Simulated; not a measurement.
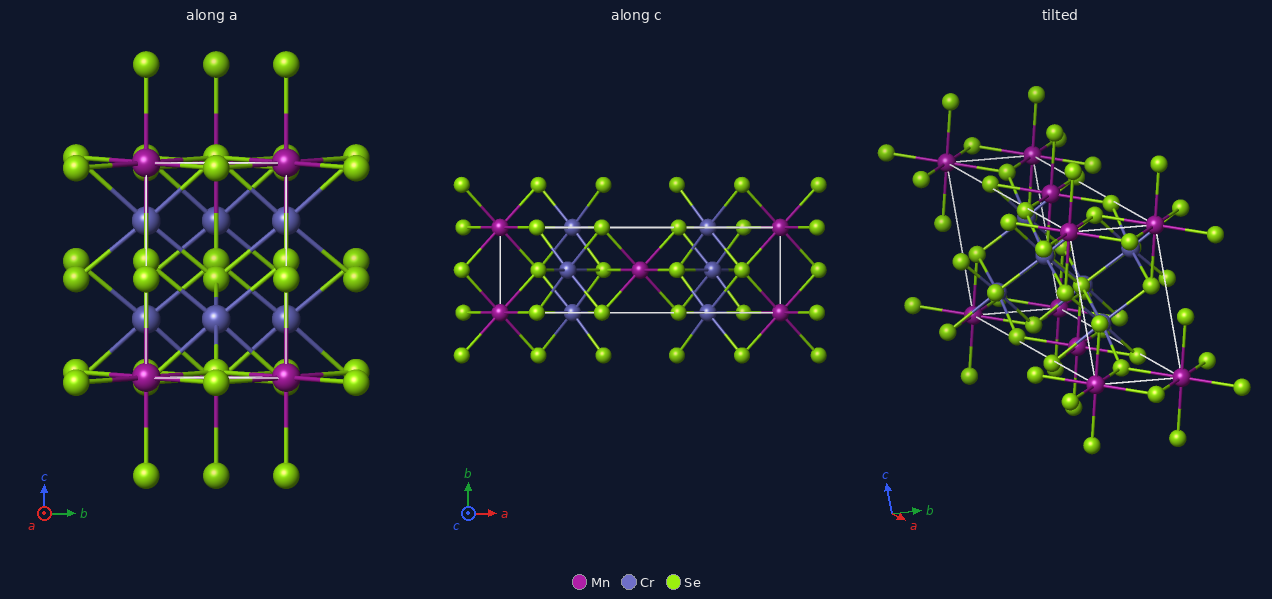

Crystal structure, ball-and-stick style, seen along the a axis, along the c axis and slightly off an axis. One conventional unit cell is outlined, and atoms on its boundary appear in each equivalent place. Some neighbours outside the box are added.

Cell constants: a = 13.758 Å, b = 3.705 Å, c = 6.414 Å, α = 90.00°, β = 117.71°, γ = 90.00°.

The composition is MnCr2Se4.

Q: What kind of lattice is this?

A: Base-centred monoclinic.

Q: State the space group and its number.

A: C2/m (No. 12), with Mn on 2a, Cr on 4i, Se on 4i and Se on 4i.

Q: What lies around Mn?

A: Each Mn has six Se in an octahedral arrangement at about 2.6 to 2.7 Å.

Q: Describe the environment of the Cr atoms.

A: Each Cr has six Se in an octahedral arrangement at about 2.5 to 2.6 Å.

Q: Describe the bonded network.

A: The bonds build a three-dimensional framework.

Its origin is a structure listed in the Materials Project. Earlier steps of the study may have refined or changed the cell and positions. A calculation with the program used it as input.

The PBE single point behind this (7 atoms in its input) took 3.8 min on 2 threads of Arm Neoverse V2, with a peak memory of 2.3 GiB. Launch command: `dft run input.yaml --threads 2 --pin off --max-ram 5120MiB --backend cpu --events-out ev --progress --plain --runs-dir out`. The host was shared, and the program was a development build.
